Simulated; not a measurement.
Run report: SiC, single-point calculation

SiC (P6₃mc, 4 atoms in the cell), computed with DFT PBE, scalar-relativistic, plane waves, PAW, PAW set soft_1, no spin polarisation.

The structure derives from an entry of the Crystallography Open Database. Figures and captions count atoms from 1; the log counts them from 0 in places.

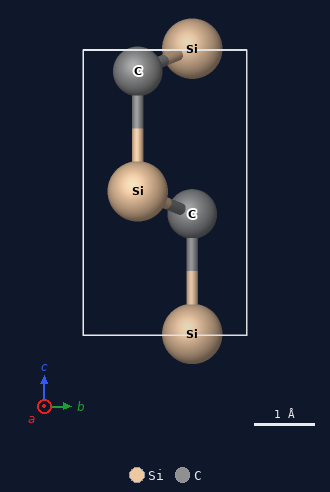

The input geometry (ball-and-stick view of the cell of the calculation, along the a axis).

Summary:

| quantity | value |
| --- | --- |
| outcome | converged |
| space group (tolerance 0.01 Å) | P6₃mc (186) |
| electrons treated | 16 |
| free energy | −1773.6607 eV |
| Fermi energy | 11.095 eV |
| gap on the k-point mesh | 0.59 eV |
| pressure | −1.82 GPa |
| largest force (length of the vector) | 1.930 eV/Å |
| hardware | 1 thread of Arm Neoverse N1, 98 GiB of memory available, shared host |
| wall time | 13 s |
| peak memory | 0.33 GiB |

Input file:
```yaml
crystal:
  lattice:
    - [3.1791678455, 0.0, 0.0]
    - [-1.5895839227, 2.7532401171, 0.0]
    - [0.0, 0.0, 4.7995896963]
  atoms:
    - { symbol: Si, position: [0.3333333333, 0.6666666667, 0.0045639005] }
    - { symbol: Si, position: [0.6666666667, 0.3333333333, 0.5045639005] }
    - { symbol: C, position: [0.3333333333, 0.6666666667, 0.4251748739] }
    - { symbol: C, position: [0.6666666667, 0.3333333333, 0.9251748739] }
basis:
  ecutwfc: 520.0
kpoints:
  mp_grid: { grid: [12, 12, 6] }
hamiltonian:
  xc: pbe
  pseudopotentials: { kind: paw, paw: { folder: soft_1 } }
scf:
  occupations: { method: gaussian, width: 0.05 }
output:
  forces: true
  stress: true
  eigenvalues: true
  write_density: true
  write_potential: true
  elf: true
  volumetric_format: npy
```

Launch command:
```bash
dft run input.yaml --threads 1 --pin off --max-ram 2048MiB --backend cpu --events-out ev --progress --plain --runs-dir out
```

The program's output:
```
Engine: dft, aarch64-unknown-linux-gnu
Pseudopotentials: kind: paw
Pseudopotential: Si, paw, valence charge 4, recommended cutoff 420 eV (normal), [file]
Pseudopotential: C, paw, valence charge 4, recommended cutoff 420 eV (normal), [file]
Functional definition: PBE
  parameter kappa = 0.804
  parameter beta = 0.06672455060314922
  exchange = pbe_x(kappa = kappa, mu = beta*pi^2/3)
  correlation = pbe_c(beta = beta)
Crystal: 4 atoms, lattice volume = 42.011 Å³
Basis set: ecut = 520 eV, 1103 PW (Γ), exchange–correlation on 48×48×72 points (8 copies of the dense FFT grid, shifted against one another)
Bands: 12, of which v1, the nominal top of the filled ones, is band 8 counted from 1 (7 counted from 0)
Symmetry: 12 space group operations
Space group: P63mc (ITA 186), of the structure as read, at distance tolerance 3.5e-5 Å
k-points: 76 of 864 (time reversal used)
Non-local potential: Si, projectors of the file, l = 0: 2, l = 1: 2, l = 2: 1
Non-local potential: C, projectors of the file, l = 0: 2, l = 1: 2, l = 2: 1
PAW form: soft (Blöchl's): semilocal exchange-correlation on the pseudo side does not see the compensation charge
PAW one-centre angular grid: Si, 110 points (default); XC on 64 Gauss nodes
PAW one-centre angular grid: C, 110 points (default); XC on 64 Gauss nodes
Initial density: superposition of atomic densities (chi_scale 0.1, normalization cell, long waves kept (reshape's long-wave potential 0.00 eV rms))
Initial wavefunctions: pseudopotential atomic-orbital guess
Functional: x = pbe(κ = 0.804, μ = 0.2195149727645171), c = pbe(β = 0.06672455060314922)
SCF iter   1: F=—  HF=-1776.624873 eV  |F-HF|=—  |Δ(HF+E_count)|=         —  Δρ=1.36e-1  dr2=9.61e0  ethr=3.10e-3  ⟨swp⟩=6.0  Hψ=6539  notcnv=0
preconditioner: auto → none  [insulator: Δε(μ)=2.628 eV  Ē_g=12.473 eV  σ=0.050 eV  W_gap=1.00  n_scr=8 (ndim 8)  ℏωp=22.9 eV  f_vac=0.000  D(μ)=0.00/eV (n_scr^D=0)  ε∞_Penn≈4.4]
SCF iter   2: F=—  HF=-1773.822876 eV  |F-HF|=—  |Δ(HF+E_count)|=    2.80e0  Δρ=4.94e-2  dr2=6.51e-1  ethr=3.10e-3  ⟨swp⟩=4.3  Hψ=3040  notcnv=0
SCF iter   3: F=—  HF=-1773.664077 eV  |F-HF|=—  |Δ(HF+E_count)|=   1.59e-1  Δρ=1.94e-2  dr2=8.38e-2  ethr=3.10e-3  ⟨swp⟩=2.5  Hψ=2069  notcnv=0
SCF iter   4: F=—  HF=-1773.660422 eV  |F-HF|=—  |Δ(HF+E_count)|=   3.65e-3  Δρ=1.41e-3  dr2=6.69e-4  ethr=5.24e-4  ⟨swp⟩=2.0  Hψ=1216  notcnv=0
SCF iter   5: F=—  HF=-1773.660646 eV  |F-HF|=—  |Δ(HF+E_count)|=   2.24e-4  Δρ=2.58e-4  dr2=1.08e-5  ethr=4.18e-6  ⟨swp⟩=2.4  Hψ=1554  notcnv=0
SCF iter   6: F=—  HF=-1773.660667 eV  |F-HF|=—  |Δ(HF+E_count)|=   2.08e-5  Δρ=7.41e-5  dr2=1.31e-6  ethr=6.76e-8  ⟨swp⟩=2.0  Hψ=1520  notcnv=0
SCF iter   7: F=-1773.660667 eV  HF=-1773.660667 eV  |F-HF|=1.93e-8  |Δ(HF+E_count)|=   3.86e-7  Δρ=1.39e-5  dr2=4.22e-8  ethr=6.25e-10  ⟨swp⟩=7.1  Hψ=6226  notcnv=0
SCF 1 converged in 7 iterations: F = -1773.660667 eV  dr2 = 4.22e-8
  greatest PAW one-centre occupation: 0.646 electrons in one spin orbital (limit 2), on the C atom at site 3 (counted from 0), in its partial waves of l = 0
```

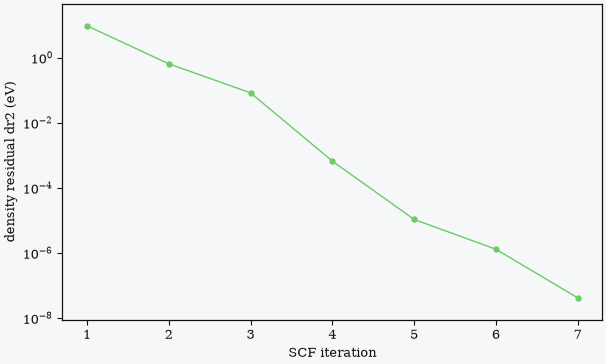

Convergence of the self-consistent field: density residual dr2 against the SCF iteration. The residual falls at every step.

```
SCF converged after 7 iterations
Free energy (F): -1773.660667 eV
Harris-Foulkes:  -1773.660667 eV  (|F-HF|=1.93e-8)
Internal energy: -1773.660667 eV  (E = F + TS)
E sigma→0 (E₀):  -1773.660667 eV
Fermi energy:    11.095282 eV
--- Per-component energies (eV) ---
  E_band       = 56.240846
  E_kinetic    = 264.950405
  E_local      = -193.126773  (includes V_loc(G=0)·N_el)
  E_nonlocal   = 89.445596
  E_hartree    = 64.983920
  E_xc         = -210.593212
  E_vxc        = -216.463069  (∫ρ·V_xc dr)
  E_paw        = -1223.009211  (= ΣΔE_a)
  E_vpaw       = -18.534418  (= ΣTr[D̂ρ^β])
  E_aug_tail   = 0.000026  (compensation charges beyond the density's cutoff)
  E_ewald      = -566.311418
  E_smearing   = -0.000000  (= −TS)
  E_closure    = -0.000000  (closes the sum)
  Σ components = -1773.660667   (vs F -1773.660667, Δ=0.00e0)
--- Forces (eV/Å), atoms counted from 1 ---
  atom   1  Si    -0.00000000    -0.00000000     1.93019772
  atom   2  Si     0.00000000     0.00000000     1.93019772
  atom   3  C     -0.00000000    -0.00000000    -1.93020195
  atom   4  C      0.00000000     0.00000000    -1.93020195
  max |Σ_I F_I| component: 8.46e-6 eV/Å
--- Stress (GPa, compression-positive) ---
       -7.780308      -0.000000      -0.000000
       -0.000000      -7.780308       0.000000
       -0.000000       0.000000      10.097683
  P = ⅓ Tr σ = -1.8210 GPa (-18.210 kbar)
--- Band table (eV; the first three rows and the last of 76) ---
  k-point 0: bands = ["-6.0051", "-1.9886", "1.5726", "7.3639", "7.3639", "8.9826", "8.9826", "10.8028", "12.6521", "15.3244", "15.3244", "15.6918"]
  k-point 1: bands = ["-5.8533", "-2.6094", "2.4324", "7.4561", "7.4561", "8.8555", "8.8555", "10.0504", "12.8142", "15.3577", "15.3577", "15.8900"]
  k-point 2: bands = ["-5.4021", "-3.6909", "4.2106", "7.7183", "7.7183", "8.3319", "8.5232", "8.5232", "13.3013", "15.1805", "15.5545", "15.5545"]
  k-point 75: bands = ["-1.3276", "-1.3276", "1.4254", "1.4254", "3.7628", "3.7628", "8.7913", "8.7913", "14.4708", "14.4708", "16.4181", "16.4181"]
```

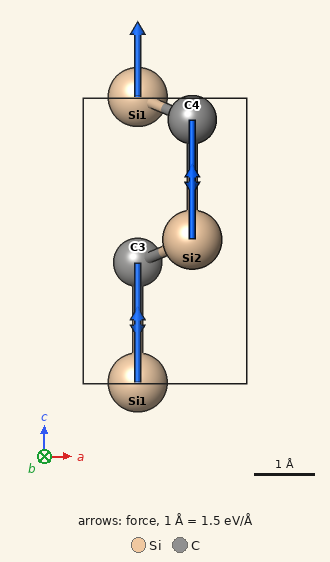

Forces on the atoms as blue arrows (ball-and-stick view of the cell of the calculation, along the b axis; atoms are numbered from 1 in the order of the input). The largest act on C3, C4 (1.93 eV/Å); Si1, Si2 (1.93 eV/Å). The geometry is not a stationary point of this energy.

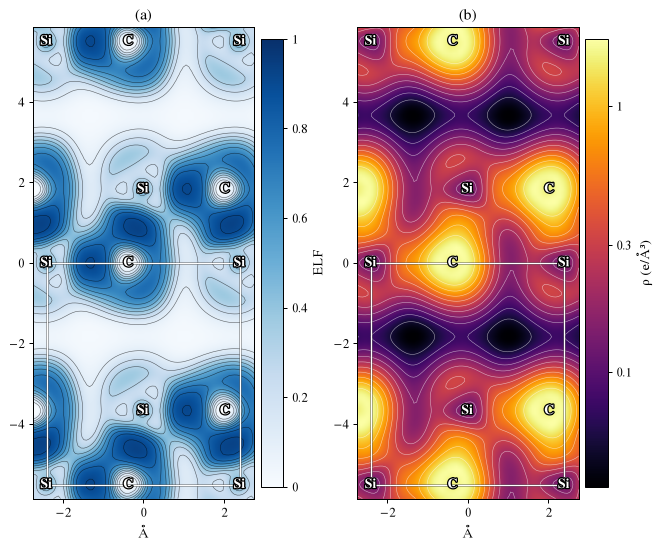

(a) ELF; (b) valence electron density on the (110) plane of the conventional cell. The section cuts through Si and C sites. Si–C (2.02 Å): ρ is about 0.71 e/Å³ halfway; the ELF peaks at about 0.90 between the atoms (a covalent bond). Away from the nuclei the density in this plane falls to 0.04 e/Å³ at its lowest. In a PAW calculation such maps are meaningful between the atoms, not at the nuclei.

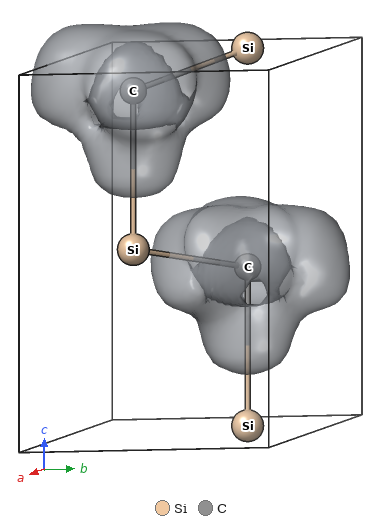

Isosurface of the ELF at 0.7 (grey), seen slightly off an axis. Core shells and regions of very low density are left out. Sticks mark near contacts. The outline is the cell set on symmetry axes. Values along some short contacts: Si–C (1.87 Å): the ELF peaks at about 0.95 between the atoms, which marks a shared electron pair.
